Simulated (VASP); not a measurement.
**Geometry relaxation, with input and output: Si (part 3 of 3)**

The same run, continued: Si (4 atoms in the cell); Kohn-Sham DFT of a periodic cell, RPBE, VASP PAW PBE potentials, recommended, no spin polarisation (VASP 6.6.1); cutoff 520 eV, 8×8×8 k-mesh, Gaussian smearing of 0.05 eV. The structure derives from a Materials Project entry. It belongs to a series of runs on one base structure; here: cell strained at random at fixed volume.

Geometry of the input (Å; fractional positions):
```
-3.3018  3.3419  1.8483
3.3162  -3.4258  2.0183
3.2433  3.3673  -1.9935
Si 0.8212  0.1788  0.0000
Si 0.1788  0.8212  0.0000
Si 0.8212  0.8212  0.6424
Si 0.1788  0.1788  0.3576
```

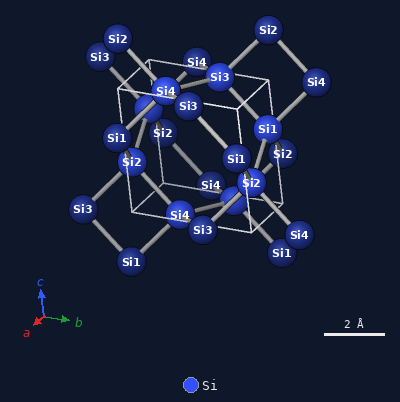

The geometry at step 7 of the log (ball-and-stick view of the reduced cell, seen slightly off an axis; neighbours outside the cell are drawn fainter; atoms are numbered from 1 in the order of the input).

## Parts of OUTCAR, continued
```
 -----------------------------------------------------------------------------------
    total drift:                                0.000188      0.000875      0.000690

  FREE ENERGIE OF THE ION-ELECTRON SYSTEM (eV)
  ---------------------------------------------------
  free  energy   TOTEN  =       -20.2195880428 eV

  energy  without entropy=      -20.2195686904  energy(sigma->0) =      -20.21957837

--------------------------------------- Ionic step       13  -------------------------------------------

 number of electron      16.0000000 magnetization

------------------------ aborting loop because EDIFF is reached ----------------------------------------

  FORCE on cell =-STRESS in cart. coord.  units (eV):
  Direction    XX          YY          ZZ          XY          YZ          ZX
  --------------------------------------------------------------------------------------
  -------------------------------------------------------------------------------------
  Total        2.0523459      1.0328631      0.9319696      0.2907565      1.1965734     -0.2245232
  in kB       38.6688497     19.4604761     17.5595116      5.4782274     22.5449895     -4.2303066
  external PRESSURE =      25.2296124 kB  Pullay stress =       0.0000000 kB

 VOLUME and BASIS-vectors are now :
 -----------------------------------------------------------------------------
  energy-cutoff  :      520.00
  volume of cell :       85.04
      direct lattice vectors                 reciprocal lattice vectors
    -3.301824000  3.341888000  1.848285000     0.000387888  0.154722638  0.261980708
     3.316190000 -3.425832000  2.018345000     0.151534263  0.006910317  0.258210157
     3.243301000  3.367309000 -1.993494000     0.153782931  0.150448877  0.002694862

 POSITION                                       TOTAL-FORCE (eV/Angst)
 -----------------------------------------------------------------------------------
     -2.11852      2.13181      1.87869        -0.004370      0.011641      0.003337
      5.34588      1.14005     -0.03493         0.002860     -0.001570      0.006359
      2.07125      2.09999      1.89518        -0.003175     -0.001681      0.006791
      1.15592      1.17329     -0.04184         0.004686     -0.008389     -0.016488
 -----------------------------------------------------------------------------------
    total drift:                                0.000052      0.000206      0.000177

  FREE ENERGIE OF THE ION-ELECTRON SYSTEM (eV)
  ---------------------------------------------------
  free  energy   TOTEN  =       -20.2195881260 eV

  energy  without entropy=      -20.2195687737  energy(sigma->0) =      -20.21957845

--------------------------------------- Ionic step       14  -------------------------------------------

 number of electron      16.0000000 magnetization

 Free energy of the ion-electron system (eV)
  ---------------------------------------------------
  ext. energy  EPLUGINS =         0.00000000
  ---------------------------------------------------
  free energy    TOTEN  =       -20.21961257 eV

  energy without entropy =      -20.21959297  energy(sigma->0) =      -20.21960277

 E-fermi :   5.7806     XC(G=0):  -8.9696     alpha+bet :-11.2821

 val. band max:        5.7137387675   @ k =   0.5000   0.5000   0.5000
 cond. band min:       5.8581382212   @ k =   0.2500   0.2500   0.2500
 fundamental gap:      0.1443994537
 Fermi energy:         5.7806232118

 k-point     1 :       0.0000    0.0000    0.0000
  band No.  band energies     occupation
      1      -6.4936      2.00000
      2      -2.2321      2.00000
      3      -0.0918      2.00000
      4       0.0898      2.00000
      5       1.8103      2.00000
      6       3.9026      2.00000
      7       4.0370      2.00000
      8       4.9908      2.00000
      9       6.6848      0.00000
     10       7.1514      0.00000
     11       7.4107      0.00000
     12       7.7592      0.00000

 k-point     2 :       0.1250    0.0000    0.0000
  band No.  band energies     occupation
      1      -6.3175      2.00000
      2      -2.2872      2.00000
      3      -0.2397      2.00000
      4       0.2639      2.00000
      5       1.9131      2.00000
      6       3.1380      2.00000
      7       3.3314      2.00000
      8       4.5283      2.00000
      9       6.4873      0.00000
     10       7.2808      0.00000
     11       7.7605      0.00000
     12       8.4974      0.00000

 k-point     3 :       0.2500    0.0000    0.0000
  band No.  band energies     occupation
      1      -5.8049      2.00000
      2      -2.3073      2.00000
      3      -0.8819      2.00000
      4       0.4098      2.00000
      5       1.7944      2.00000
      6       2.1570      2.00000
      7       2.8312      2.00000
      8       3.8220      2.00000
      9       6.3199      0.00000
     10       7.1788      0.00000
     11       8.3125      0.00000
     12      10.0390      0.00000

 k-point     4 :       0.3750    0.0000   -0.0000
  band No.  band energies     occupation
      1      -5.0342      2.00000
      2      -2.1668      2.00000
      3      -1.9256      2.00000
      4      -0.1813      2.00000
      5       1.2507      2.00000
      6       2.0314      2.00000
      7       3.1918      2.00000
      8       3.6184      2.00000
      9       6.2158      0.00000
     10       7.6618      0.00000
     11       9.0275      0.00000
     12       9.6142      0.00000

 k-point     5 :       0.5000    0.0000    0.0000
  band No.  band energies     occupation
      1      -4.4680      2.00000
      2      -2.6502      2.00000
      3      -2.0145      2.00000
      4      -0.5741      2.00000
      5       1.1073      2.00000
      6       2.0051      2.00000
      7       2.9202      2.00000
      8       4.3304      2.00000
      9       6.0699      0.00000
     10       8.2618      0.00000
     11       8.9213      0.00000
     12       9.2451      0.00000

 [... the levels of 18 k-points are left out ...]

 k-point    24 :       0.2500    0.3750    0.0000
  band No.  band energies     occupation
      1      -4.5695      2.00000
      2      -3.1285      2.00000
      3      -2.0967      2.00000
      4      -0.0481      2.00000
      5       1.1064      2.00000
      6       2.7141      2.00000
      7       3.6188      2.00000
      8       3.9576      2.00000
      9       7.0441      0.00000
     10       7.5386      0.00000
     11       8.2749      0.00000
     12       8.6332      0.00000

 [... further k-points ...]

------------------------ aborting loop because EDIFF is reached ----------------------------------------

  FORCE on cell =-STRESS in cart. coord.  units (eV):
  Direction    XX          YY          ZZ          XY          YZ          ZX
  --------------------------------------------------------------------------------------
  -------------------------------------------------------------------------------------
  Total        2.0447776      1.0486431      0.9254343      0.2932741      1.1916124     -0.2344224
  in kB       38.5262542     19.7577915     17.4363794      5.5256634     22.4515175     -4.4168214
  external PRESSURE =      25.2401417 kB  Pullay stress =       0.0000000 kB

 VOLUME and BASIS-vectors are now :
 -----------------------------------------------------------------------------
  energy-cutoff  :      520.00
  volume of cell :       85.04
      direct lattice vectors                 reciprocal lattice vectors
    -3.301824000  3.341888000  1.848285000     0.000387888  0.154722638  0.261980708
     3.316190000 -3.425832000  2.018345000     0.151534263  0.006910317  0.258210157
     3.243301000  3.367309000 -1.993494000     0.153782931  0.150448877  0.002694862

 POSITION                                       TOTAL-FORCE (eV/Angst)
 -----------------------------------------------------------------------------------
     -2.11852      2.13181      1.87869        -0.001729     -0.005583      0.007266
      5.34579      1.13891     -0.03445         0.001859      0.000505     -0.001333
      2.07118      2.09848      1.89411        -0.001991      0.002427     -0.003860
      1.15608      1.17174     -0.04391         0.001861      0.002651     -0.002073
 -----------------------------------------------------------------------------------
    total drift:                                0.000053      0.000864      0.000604

  FREE ENERGIE OF THE ION-ELECTRON SYSTEM (eV)
  ---------------------------------------------------
  free  energy   TOTEN  =       -20.2196125729 eV

  energy  without entropy=      -20.2195929664  energy(sigma->0) =      -20.21960277

 reached required accuracy - stopping structural energy minimisation
```

## CONTCAR
```
Si
   1.00000000000000
    -3.3018239999999999    3.3418880000000000    1.8482850000000000
     3.3161900000000002   -3.4258320000000002    2.0183450000000001
     3.2433010000000002    3.3673090000000001   -1.9934940000000001
  Si
     4
Selective dynamics
Direct
     0.8211989400000022    0.1788010599999978    0.0000000000000000   F   F   F
     0.1692644958022829    0.8090467074575562    0.9933463027588230   T   T   T
     0.8217052860525148    0.8174343733645902    0.6393308597565922   T   T   T
     0.1702389592457272    0.1719443796581279    0.3539541267332409   T   T   T

  0.00000000E+00  0.00000000E+00  0.00000000E+00
  0.00000000E+00  0.00000000E+00  0.00000000E+00
  0.00000000E+00  0.00000000E+00  0.00000000E+00
  0.00000000E+00  0.00000000E+00  0.00000000E+00
```

## Trajectory as extended XYZ (Å, eV, eV/Å), 14 frames, from step=0 to step=13
```
4
Lattice="-3.3018 3.3419 1.8483 3.3162 -3.4258 2.0183 3.2433 3.3673 -1.9935" Properties=species:S:1:pos:R:3:forces:R:3 step=0 energy=-20.20311
Si   -2.1185    2.1318    1.8787    0.2764   0.0935   0.3504
Si    2.1329   -2.2158    1.9879   -0.2764  -0.0935  -0.3504
Si    2.0953    2.0942    1.8947   -0.1957   0.1754   0.2760
Si    1.1624    1.1891   -0.0215    0.1957  -0.1754  -0.2760
4
Lattice="-3.3018 3.3419 1.8483 3.3162 -3.4258 2.0183 3.2433 3.3673 -1.9935" Properties=species:S:1:pos:R:3:forces:R:3 step=1 energy=-20.21686
Si   -2.1185    2.1318    1.8787    0.1712   0.0499   0.1558
Si    5.3628    1.1470   -0.0225   -0.0535  -0.0186  -0.1386
Si    2.0858    2.1027    1.9080   -0.0997   0.0545  -0.0696
Si    1.1718    1.1807   -0.0348   -0.0180  -0.0858   0.0524
4
Lattice="-3.3018 3.3419 1.8483 3.3162 -3.4258 2.0183 3.2433 3.3673 -1.9935" Properties=species:S:1:pos:R:3:forces:R:3 step=2 energy=-20.21716
Si   -2.1185    2.1318    1.8787    0.1531   0.0430   0.1225
Si    5.3606    1.1463   -0.0253   -0.0170  -0.0063  -0.1025
Si    2.0843    2.1041    1.9102   -0.0825   0.0351  -0.1278
Si    1.1734    1.1793   -0.0371   -0.0536  -0.0718   0.1077
4
Lattice="-3.3018 3.3419 1.8483 3.3162 -3.4258 2.0183 3.2433 3.3673 -1.9935" Properties=species:S:1:pos:R:3:forces:R:3 step=3 energy=-20.21878
Si   -2.1185    2.1318    1.8787    0.1046   0.0128   0.0408
Si    5.3582    1.1455   -0.0323   -0.0084   0.0160  -0.0143
Si    2.0791    2.1068    1.9053   -0.0433  -0.0155  -0.0189
Si    1.1718    1.1747   -0.0332   -0.0529  -0.0134  -0.0076
4
Lattice="-3.3018 3.3419 1.8483 3.3162 -3.4258 2.0183 3.2433 3.3673 -1.9935" Properties=species:S:1:pos:R:3:forces:R:3 step=4 energy=-20.21884
Si   -2.1185    2.1318    1.8787    0.0940   0.0063   0.0228
Si    5.3577    1.1453   -0.0339   -0.0063   0.0208   0.0050
Si    2.0779    2.1074    1.9043   -0.0347  -0.0263   0.0048
Si    1.1714    1.1737   -0.0323   -0.0531  -0.0008  -0.0326
4
Lattice="-3.3018 3.3419 1.8483 3.3162 -3.4258 2.0183 3.2433 3.3673 -1.9935" Properties=species:S:1:pos:R:3:forces:R:3 step=5 energy=-20.21909
Si   -2.1185    2.1318    1.8787    0.0672   0.0081   0.0158
Si    5.3571    1.1463   -0.0344   -0.0205  -0.0015   0.0111
Si    2.0755    2.1064    1.9039   -0.0155  -0.0102  -0.0071
Si    1.1685    1.1731   -0.0336   -0.0313   0.0035  -0.0198
4
Lattice="-3.3018 3.3419 1.8483 3.3162 -3.4258 2.0183 3.2433 3.3673 -1.9935" Properties=species:S:1:pos:R:3:forces:R:3 step=6 energy=-20.21918
Si   -2.1185    2.1318    1.8787    0.0389   0.0101   0.0082
Si    5.3565    1.1473   -0.0350   -0.0356  -0.0248   0.0178
Si    2.0729    2.1052    1.9036    0.0049   0.0065  -0.0196
Si    1.1653    1.1725   -0.0349   -0.0082   0.0082  -0.0064
4
Lattice="-3.3018 3.3419 1.8483 3.3162 -3.4258 2.0183 3.2433 3.3673 -1.9935" Properties=species:S:1:pos:R:3:forces:R:3 step=7 energy=-20.21933
Si   -2.1185    2.1318    1.8787    0.0210   0.0150   0.0175
Si    5.3539    1.1463   -0.0342   -0.0225  -0.0202   0.0048
Si    2.0719    2.1051    1.9022    0.0079  -0.0022  -0.0136
Si    1.1632    1.1727   -0.0360   -0.0064   0.0074  -0.0087
4
Lattice="-3.3018 3.3419 1.8483 3.3162 -3.4258 2.0183 3.2433 3.3673 -1.9935" Properties=species:S:1:pos:R:3:forces:R:3 step=8 energy=-20.21945
Si   -2.1185    2.1318    1.8787   -0.0136   0.0248   0.0355
Si    5.3489    1.1443   -0.0326    0.0023  -0.0120  -0.0202
Si    2.0700    2.1047    1.8994    0.0139  -0.0187  -0.0021
Si    1.1590    1.1732   -0.0381   -0.0026   0.0059  -0.0131
4
Lattice="-3.3018 3.3419 1.8483 3.3162 -3.4258 2.0183 3.2433 3.3673 -1.9935" Properties=species:S:1:pos:R:3:forces:R:3 step=9 energy=-20.21954
Si   -2.1185    2.1318    1.8787   -0.0107   0.0246   0.0186
Si    5.3474    1.1426   -0.0339    0.0030  -0.0067  -0.0051
Si    2.0705    2.1030    1.8983    0.0056  -0.0122  -0.0112
Si    1.1574    1.1738   -0.0400    0.0021  -0.0057  -0.0023
4
Lattice="-3.3018 3.3419 1.8483 3.3162 -3.4258 2.0183 3.2433 3.3673 -1.9935" Properties=species:S:1:pos:R:3:forces:R:3 step=10 energy=-20.21955
Si   -2.1185    2.1318    1.8787   -0.0088   0.0246   0.0070
Si    5.3464    1.1414   -0.0347    0.0036  -0.0032   0.0052
Si    2.0709    2.1018    1.8976    0.0000  -0.0080  -0.0173
Si    1.1563    1.1743   -0.0413    0.0052  -0.0135   0.0051
4
Lattice="-3.3018 3.3419 1.8483 3.3162 -3.4258 2.0183 3.2433 3.3673 -1.9935" Properties=species:S:1:pos:R:3:forces:R:3 step=11 energy=-20.21959
Si   -2.1185    2.1318    1.8787   -0.0044   0.0114   0.0032
Si    5.3459    1.1400   -0.0349    0.0029  -0.0015   0.0063
Si    2.0713    2.1000    1.8952   -0.0032  -0.0016   0.0070
Si    1.1559    1.1733   -0.0418    0.0047  -0.0083  -0.0165
4
Lattice="-3.3018 3.3419 1.8483 3.3162 -3.4258 2.0183 3.2433 3.3673 -1.9935" Properties=species:S:1:pos:R:3:forces:R:3 step=12 energy=-20.21959
Si   -2.1185    2.1318    1.8787   -0.0044   0.0116   0.0033
Si    5.3459    1.1400   -0.0349    0.0029  -0.0016   0.0064
Si    2.0713    2.1000    1.8952   -0.0032  -0.0017   0.0068
Si    1.1559    1.1733   -0.0418    0.0047  -0.0084  -0.0165
4
Lattice="-3.3018 3.3419 1.8483 3.3162 -3.4258 2.0183 3.2433 3.3673 -1.9935" Properties=species:S:1:pos:R:3:forces:R:3 step=13 energy=-20.21961
Si   -2.1185    2.1318    1.8787   -0.0017  -0.0056   0.0073
Si    5.3458    1.1389   -0.0344    0.0019   0.0005  -0.0013
Si    2.0712    2.0985    1.8941   -0.0020   0.0024  -0.0039
Si    1.1561    1.1717   -0.0439    0.0019   0.0027  -0.0021
```

## Summary

```tsv
quantity	value
outcome	converged
space group (tolerance 0.01 Å)	P-1 (2)
electrons treated	16
free energy	−20.2196 eV
Fermi energy	5.781 eV
gap on the k-point mesh	0.14 eV
pressure	2.52 GPa
final volume	85.04 Å³
largest force (length of the vector) at the end, held atoms and coordinates included	0.009 eV/Å
final cell	a = 5.048 Å, b = 5.178 Å, c = 5.082 Å, α = 100.52°, β = 97.03°, γ = 135.58°
```

Hardware: one MPI rank of Intel Xeon Platinum 8559C (Emerald Rapids).
